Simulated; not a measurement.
## A series of single points on ZrPbO3

System: ZrPbO3 (P4/mmm, 5 atoms in the cell).
Method: DFT r2SCAN, scalar-relativistic, plane waves, PAW, no spin polarisation.

The 5 runs differ only in the geometry, by a strain of the cell at fixed fractional positions. Against run 3, the strain is εzz = η. The structure derives from a Materials Project entry.

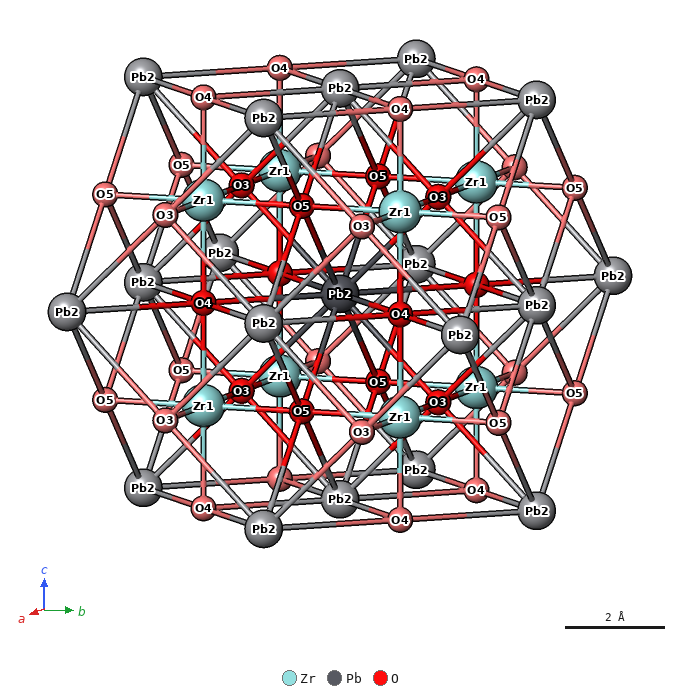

Figure 1. The structure of run 3 (ball-and-stick view of the cell of the calculation, seen slightly off an axis; neighbours outside the cell are drawn fainter; atoms are numbered from 1 in the order of the input). An atom can appear more than once, as a periodic image.

**Input of run 3**
```yaml
crystal:
  lattice:
    - [4.272066995, 0.0, 0.0]
    - [0.0, 4.272066995, 0.0]
    - [0.0, 0.0, 4.208933]
  atoms:
    - { symbol: Zr, position: [0.0, 0.0, 0.0] }
    - { symbol: Pb, position: [0.5, 0.5, 0.5] }
    - { symbol: O, position: [0.5, 0.0, 0.0] }
    - { symbol: O, position: [0.0, 0.0, 0.5] }
    - { symbol: O, position: [0.0, 0.5, 0.0] }
basis:
  ecutwfc: 500
kpoints:
  mp_grid: { grid: [6, 6, 6] }
hamiltonian:
  xc: r2scan
scf:
  occupations: { method: gaussian, width: 0.05 }
output:
  forces: true
  stress: true
  eigenvalues: true
```

Command:
```bash
dft run input.yaml --threads 1 --pin off --max-ram 2560MiB --backend cpu --events-out ev --progress --plain --runs-dir out
```

Run 2 differs from it as follows:
```diff
-    - [0.0, 0.0, 4.208933]
+    - [0.0, 0.0, 4.145799005]
```

**Results, with one run withheld**

```tsv
run	strain parameter η (%)	free energy per atom, from the lowest run given (meV)	pressure (GPa)	gap on the mesh (eV)
1	−3.0000	0.00	−4.97	2.51
2	−1.5000	?	?	?
3	0.0000	9.96	−9.60	2.57
4	1.5000	23.96	−11.47	2.59
5	3.0000	42.68	−13.10	2.50
```

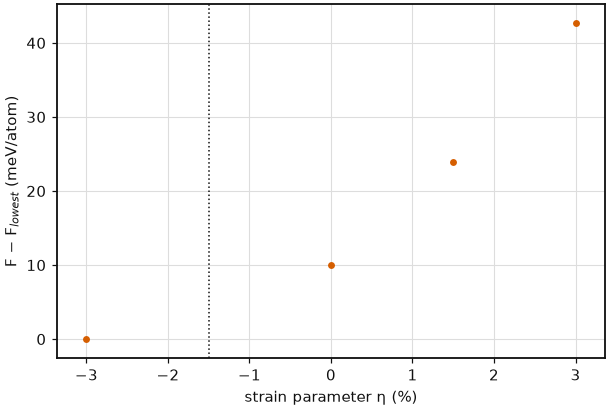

Figure 2. Free energy per atom of the runs given; the dotted line marks run 2.

Estimate the energy of run 2 from the others.

A quadratic polynomial in the coordinate, fitted to the 4 runs given, misses them by at most 0.28 meV per atom. With x = η − 0.3750, it reads F = 13.023 + 8.0705 x + 1.2448 x² (meV per atom). At run 2 it gives 2.27 meV per atom, and the run itself gives 1.62. The fit has its minimum at η = −2.8667 %. The gap on the mesh lies between 2.50 eV (run 5) and 2.59 eV (run 4); run 2 has 2.54 eV. These are gaps of this functional on this mesh, which can miss the band edges; they aren't the measured gap.

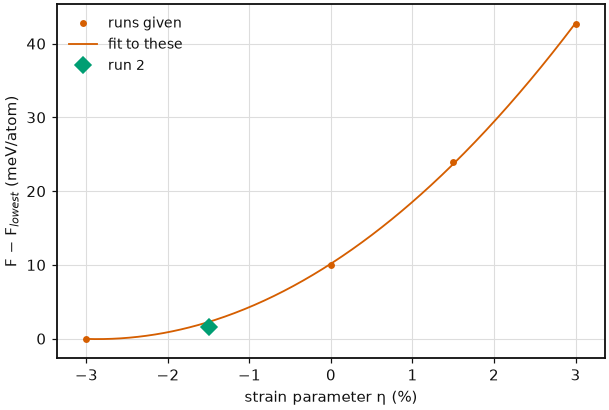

Figure 3. The fit and the withheld run.

**Output, shortened to warnings, some set-up lines, iterations and results (run 2)**
```
Basis set: ecut = 500 eV, 1911 PW (Γ), exchange–correlation on 128×128×128 points (64 copies of the dense FFT grid, shifted against one another)
Symmetry: 16 space group operations
k-points: 40 of 216
Initial density: superposition of atomic densities (neutral atoms: chi_scale 0, normalization atom), corrected by the library's trained network
[...]
SCF iter   1: F=—  HF=-17826.948063 eV  |F-HF|=—  |Δ(HF+E_count)|=         —  Δρ=1.22e-2  dr2=1.39e-1  dr2_τ=2.03e-1  ethr=1.77e-3  ⟨swp⟩=6.2  Hψ=4609  notcnv=0
SCF iter   2: F=—  HF=-17826.985389 eV  |F-HF|=—  |Δ(HF+E_count)|=   3.73e-2  Δρ=5.99e-3  dr2=1.09e-2  dr2_τ=5.56e-3  ethr=3.17e-4  ⟨swp⟩=2.5  Hψ=2159  notcnv=0  defer=40
SCF iter   3: F=—  HF=-17826.984622 eV  |F-HF|=—  |Δ(HF+E_count)|=   7.66e-4  Δρ=2.54e-3  dr2=3.37e-3  dr2_τ=2.60e-4  ethr=2.48e-5  ⟨swp⟩=2.8  Hψ=1910  notcnv=0
SCF iter   4: F=—  HF=-17826.984183 eV  |F-HF|=—  |Δ(HF+E_count)|=   4.39e-4  Δρ=4.98e-4  dr2=1.26e-4  dr2_τ=1.79e-5  ethr=7.65e-6  ⟨swp⟩=2.5  Hψ=1829  notcnv=0
SCF iter   5: F=—  HF=-17826.984218 eV  |F-HF|=—  |Δ(HF+E_count)|=   3.54e-5  Δρ=2.86e-4  dr2=5.28e-5  dr2_τ=7.71e-6  ethr=2.85e-7  ⟨swp⟩=2.0  Hψ=1707  notcnv=0
SCF iter   6: F=—  HF=-17826.984210 eV  |F-HF|=—  |Δ(HF+E_count)|=   8.36e-6  Δρ=7.29e-5  dr2=2.73e-6  dr2_τ=4.13e-7  ethr=1.20e-7  ⟨swp⟩=2.0  Hψ=1595  notcnv=0
SCF iter   7: F=—  HF=-17826.984211 eV  |F-HF|=—  |Δ(HF+E_count)|=   1.42e-6  Δρ=2.03e-5  dr2=3.11e-7  dr2_τ=2.84e-8  ethr=6.21e-9  ⟨swp⟩=2.0  Hψ=1801  notcnv=0
SCF iter   8: F=-17826.984211 eV  HF=-17826.984211 eV  |F-HF|=7.75e-9  |Δ(HF+E_count)|=   2.53e-8  Δρ=5.32e-6  dr2=2.15e-8  dr2_τ=7.80e-10  ethr=2.27e-10  ⟨swp⟩=5.2  Hψ=3916  …
SCF 1 converged in 8 iterations: F = -17826.984211 eV  dr2 = 2.15e-8
SCF converged after 8 iterations
Free energy (F): -17826.984211 eV
Harris-Foulkes:  -17826.984211 eV  (|F-HF|=7.75e-9)
Internal energy: -17826.984211 eV  (E = F + TS)
E sigma→0 (E₀):  -17826.984211 eV
Fermi energy:    9.910269 eV
--- Per-component energies (eV) ---
  E_band       = -188.613135
  E_kinetic    = 1143.159766
  E_local      = -2592.499034  (includes V_loc(G=0)·N_el)
  E_nonlocal   = 567.186634
  E_hartree    = 924.725440
  E_xc         = -586.148660
  E_vxc        = -675.453137  (∫ρ·V_xc dr)
  E_paw        = -13877.651587  (= ΣΔE_a)
  E_vpaw       = -523.956863  (= ΣTr[D̂ρ^β])
  E_aug_tail   = 0.003160  (compensation charges beyond the density's cutoff)
  E_vtau       = 43.492374  (kinetic-family band-sum trace: ∫τ·v_τ [+ j·A + Jᵃ·Aᵃ] dr)
  E_ewald      = -3406.464867
  E_core_change = 0.704938  (= ΣΔE_core)
  E_smearing   = -0.000000  (= −TS)
  E_closure    = 0.000000  (closes the sum)
  Σ components = -17826.984211   (vs F -17826.984211, Δ=0.00e0)
--- Forces (eV/Å), atoms counted from 1 ---
  atom   1  Zr     0.00000000     0.00000000     0.00000000
  atom   2  Pb     0.00000000    -0.00000000     0.00000000
  atom   3  O      0.00000000     0.00000000     0.00000000
  atom   4  O     -0.00000000     0.00000000     0.00000000
  atom   5  O      0.00000000    -0.00000000     0.00000000
  max |Σ_I F_I| component: 3.63e-29 eV/Å
--- Stress (GPa, compression-positive) ---
       -9.361850       0.000000       0.000000
        0.000000      -9.361850       0.000000
        0.000000       0.000000      -3.595218
  P = ⅓ Tr σ = -7.4396 GPa (-74.396 kbar)
```

Notes: Spin–orbit coupling is left out, which matters for Pb.

Timing: 5 timed runs behind this (r2SCAN single point; inputs of 5 atoms) took 12 to 21 s of wall time each (median 20 s), on one thread of Intel Xeon at 2.5 GHz (Skylake/Cascade Lake). The hosts were shared, so the times are rough. The program was a development build.
